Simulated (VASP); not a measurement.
**LuSb: 7 runs along one coordinate**

System: LuSb (2 atoms in the cell).
Method: Kohn-Sham DFT of a periodic cell, PBE, VASP PAW PBE potentials, recommended, no spin polarisation (VASP 6.6.1).

The 7 runs differ only in the geometry, by an even scaling of the cell at fixed fractional positions. The structure derives from a Materials Project entry.

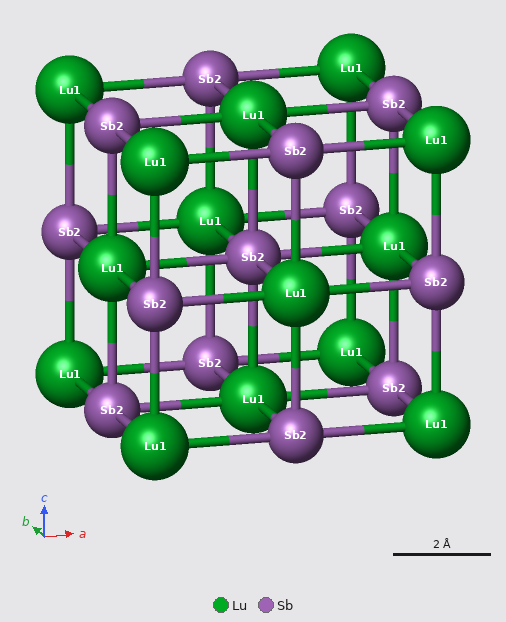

Figure 1. The structure of run 4 (ball-and-stick view of the cell 4 times as large as that of the calculation, set on its symmetry axes, seen slightly off an axis; atoms are numbered from 1 in the order of the input).

**INCAR of run 4**
```
PREC = Accurate
ENCUT = 520
EDIFF = 1E-7
ISMEAR = -1
SIGMA = 0.05
LREAL = F
LASPH = T
NELM = 80
ALGO = Normal
ISIF = 2
LWAVE = F
LCHARG = F
GGA = PE
NBANDS = 22
```

**KPOINTS of run 4**
```
Automatic mesh
0
Gamma
  8 8 8
```

**POSCAR of run 4**
```
LuSb
1.0
    0.0000000000      3.0393308489      3.0393308489
    3.0393308489      0.0000000000      3.0393308489
    3.0393308489      3.0393308489      0.0000000000
Lu Sb
1 1
Direct
    0.0000000000      0.0000000000      0.0000000000
    0.5000000000      0.5000000000      0.5000000000
```

Command:
```bash
cat potpaw_PBE.64/Lu/POTCAR potpaw_PBE.64/Sb/POTCAR > POTCAR
mpirun -np 1 vasp_std > vasp.out
```

Run 6 has the same physical settings and fractional positions; its lattice vectors (Å) are:
```
   0.000000    3.079327    3.079327
   3.079327    0.000000    3.079327
   3.079327    3.079327    0.000000
```

**Results, with one run withheld**

```csv
run,volume per atom (Å³),"free energy per atom, from the lowest run given (meV)",pressure (GPa)
1,26.391,30.10,5.15
2,26.953,14.82,3.52
3,27.514,5.04,2.03
4,28.076,0.25,0.67
5,28.637,0.00,−0.56
6,29.199,?,?
7,29.760,11.46,−2.70
```

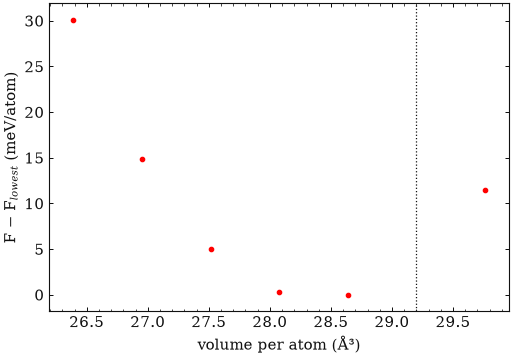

Figure 2. Free energy per atom of the runs given; the dotted line marks run 6.

Estimate the energy of run 6 from the others.

A cubic polynomial in V^(−2/3) (the Birch–Murnaghan form), fitted to the 6 runs given, misses them by at most 0.01 meV per atom. With x = V^(−2/3) − 0.10883 Å⁻², it reads F = 1.5837 + 2924.9 x + 1.0658e+06 x² − 8.0769e+05 x³ (meV per atom). At run 6 it gives 3.86 meV per atom, and the run itself gives 3.87. The slope of the fit gives a pressure −dF/dV of −1.65 GPa there, and the run prints −1.67 GPa. The fit has its minimum at 28.388 Å³ per atom, where V d²F/dV² gives 61.9 GPa: the bulk modulus at this level, since symmetry fixes the shape and the positions.

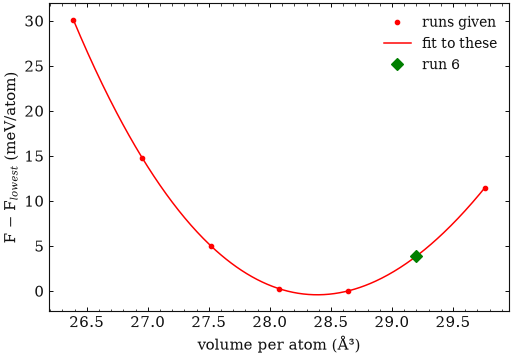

Figure 3. The fit and the withheld run.

**OSZICAR and lines of OUTCAR (run 6)**
```
N       E                     dE             d eps       ncg     rms          rms(c)
DAV:   1     0.138170646409E+03    0.13817E+03   -0.11724E+04  1716   0.400E+03
DAV:   2     0.433815682869E+00   -0.13774E+03   -0.13198E+03  1538   0.483E+02
DAV:   3    -0.103775916849E+02   -0.10811E+02   -0.10675E+02  1516   0.817E+01
DAV:   4    -0.109077866049E+02   -0.53019E+00   -0.52831E+00  1882   0.158E+01
DAV:   5    -0.109209217364E+02   -0.13135E-01   -0.13131E-01  1700   0.223E+00    0.603E+00
DAV:   6    -0.106638843663E+02    0.25704E+00   -0.49366E-01  1976   0.156E+01    0.331E+00
DAV:   7    -0.106310019600E+02    0.32882E-01   -0.21548E-01  2008   0.310E+00    0.100E+00
DAV:   8    -0.106307627879E+02    0.23917E-03   -0.29267E-02  1862   0.200E+00    0.196E-01
DAV:   9    -0.106309581693E+02   -0.19538E-03   -0.16065E-03  2008   0.573E-01    0.863E-02
DAV:  10    -0.106311137596E+02   -0.15559E-03   -0.43908E-04  1842   0.232E-01    0.318E-02
DAV:  11    -0.106310931064E+02    0.20653E-04   -0.10787E-04  1978   0.111E-01    0.904E-03
DAV:  12    -0.106310928302E+02    0.27625E-06   -0.82812E-06  1556   0.175E-02    0.703E-03
DAV:  13    -0.106310919204E+02    0.90974E-06   -0.21741E-06  1918   0.132E-02    0.196E-03
DAV:  14    -0.106310917798E+02    0.14065E-06   -0.27930E-07  1434   0.307E-03    0.914E-04
DAV:  15    -0.106310917584E+02    0.21385E-07   -0.17404E-08   986   0.131E-03
   1 F= -.10631092E+02 E0= -.10629608E+02  d E =-.296823E-02
[... from OUTCAR:]
  free energy    TOTEN  =       -10.63109176 eV
  energy without entropy =      -10.62812353  energy(sigma->0) =      -10.62960764
 E-fermi :   4.6413     XC(G=0): -10.1124     alpha+bet :-10.4004
  free  energy   TOTEN  =       -10.6310917584 eV
  energy  without entropy=      -10.6281235295  energy(sigma->0) =      -10.62960764
```

Wall time of the runs with 2 atoms in the input: PBE equation of state (6 runs), 49 to 95 s each; PBE single point, 68 s. They ran on one MPI rank of AMD EPYC 7R43 (Zen 3). This isn't a like-for-like benchmark. The hosts were shared with other jobs, which can slow a run.
